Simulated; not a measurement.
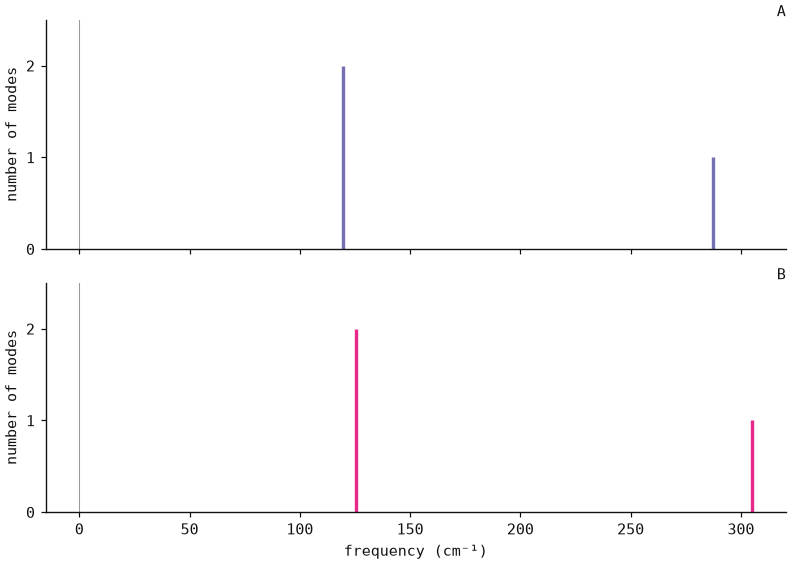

The figure compares two calculations of the zone-centre optical phonon frequencies (the three acoustic modes are left out). The first is for Cu, space group P6_3/mmc (No. 194).

Structure:
```
Cu
1.0
     2.46449    0.00000    0.00000
    -1.23224    2.13431    0.00000
     0.00000    0.00000    4.04242
Cu
2
Direct
  0.33333 0.66667 0.25000
  0.66667 0.33333 0.75000
```

How it was computed, with an electronic-structure code: harmonic phonon frequencies at the zone centre with atoms at rest in the given cell, without the long-range term of polar modes, the three translations left out, imaginary frequencies are negative; plane waves with PAW datasets, Γ-centred k mesh. Level: LDA, no spin polarisation.

wave cutoff 420 eV; k mesh 18×18×10; occupations Fermi–Dirac; smearing width 0.15 eV; pressure 5 GPa; phonon method linear response.

In the second, the cell is compressed by 2.6 % in volume, to 10.35 Å³/atom, with shape and atoms relaxed (pressure 11 GPa against 5).

### Which of A and B is the second calculation, and what did the change do?

B. The highest mode rises from 287.4 to 305.1 cm⁻¹ (+6.2 %) and the lowest optical mode rises from 119.6 to 125.4 cm⁻¹ (+4.8 %). The shift of the highest mode amounts to a Grüneisen parameter of 2.25.

For both, limits of the calculation: metal sensitive to the k mesh.

Cost: of two timed runs behind this (LDA phonon), the shorter took 27 s of wall time and the longer 28 s, on one thread of AMD EPYC 9R45 (Zen 5). Launch command: `dft run input.yaml --threads 1 --pin off --max-ram 3072MiB --backend cpu --events-out ev --progress --plain --runs-dir out`. The hosts were shared with other jobs. The program was a development build.
